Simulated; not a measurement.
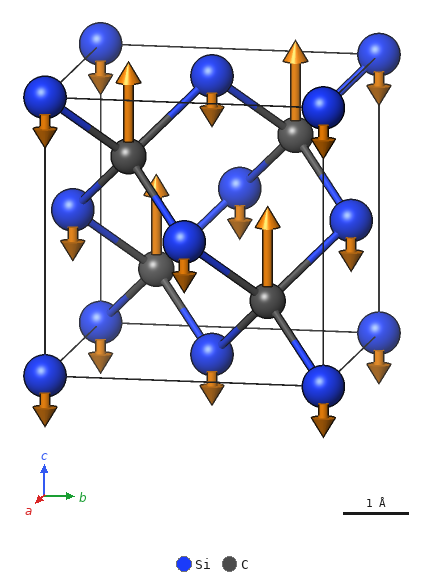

One vibrational mode of a crystal of SiC at 1.02 times its rest volume at the zone centre. The orange arrows are the displacements of the atoms (eigenvector over the root of the mass), of arbitrary overall length and sign. A ball-and-stick model of the conventional cell (4 times the calculation's cell), seen slightly off an axis. Lengths and directions refer to the drawn axes.

Theory: DFT PBEsol, scalar-relativistic, plane waves, PAW. (plane-wave cutoff 420 eV; k-point mesh 12 × 12 × 12; occupations fixed; no spin polarisation)

Frequencies are those without the non-analytic (LO–TO) term.

Describe the mode and give its frequency.

This is the T₂ mode (triply degenerate; one member of the set is drawn) at 769 cm⁻¹, the only optical level, infrared- and Raman-active by symmetry. The C sublattice moves against the Si sublattice, along c; the kinetic energy is shared as C 70 %, Si 30 %. Its infrared intensity is 60 (D/Å)²/amu for the set. The value is the transverse one; the longitudinal partner lies at 936 cm⁻¹.

Timing: the PBEsol phonon run behind this needed 27 s of wall time on one thread of AMD EPYC 7R43 (Zen 3), with a peak memory of 0.58 GiB. Launch command: `dft run input.yaml --threads 1 --pin off --max-ram 3072MiB --backend cpu --events-out ev --progress --plain --runs-dir out`. The host was shared, so the time is rough. The program was a development build.
